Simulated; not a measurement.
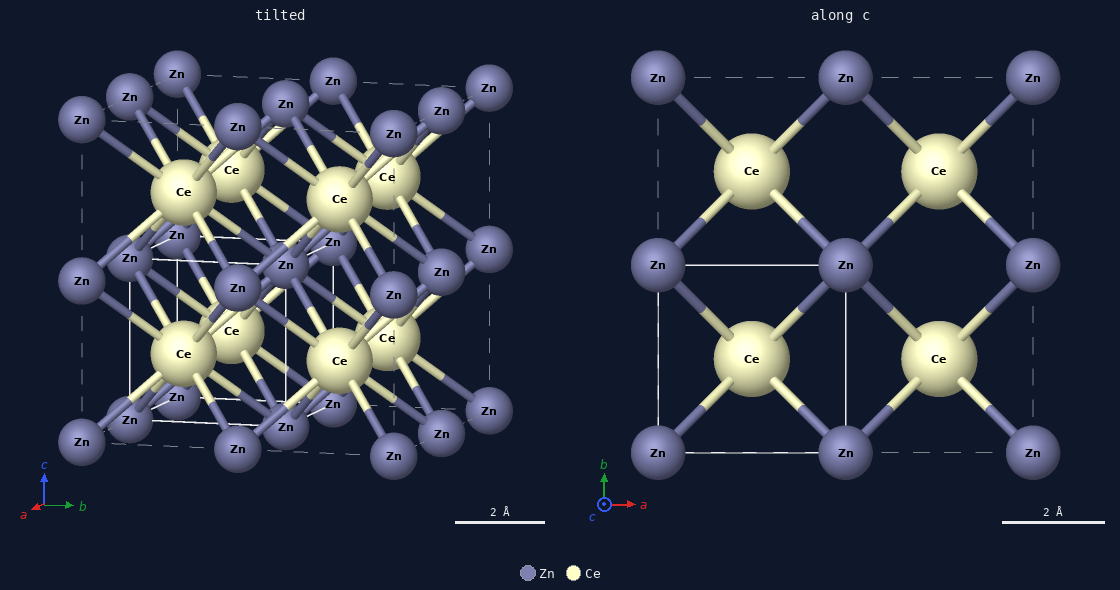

Figure: ball-and-stick view slightly off an axis and along the c axis. The picture spans 2×2×2 cells, one conventional unit cell being drawn with solid lines. Cell: a = 3.690 Å, b = 3.690 Å, c = 3.690 Å, α = 90.00°, β = 90.00°, γ = 90.00°.

- The material is CeZn.
- The atoms follow space group Pm-3m (No. 221); the Bravais lattice is primitive cubic.
- The structure is of the kind named caesium chloride (CsCl, B2) type.
- Cell content 1 Ce, 1 Zn; Z = 1.
- Zn is linked to eight Ce in a cubic arrangement at about 3.2 Å. Each Ce atom is coordinated by eight Zn in a cubic arrangement at about 3.2 Å.
- The bonds build a three-dimensional framework.

Provenance: a structure as deposited in the Crystallography Open Database, scaled to 99.2 % of the listed volume; not relaxed. The program was used for an electronic-structure calculation on it.

The run behind this (4 atoms in its input) took 2.5 min of wall time on one thread (processor not recorded). The program was a development build.
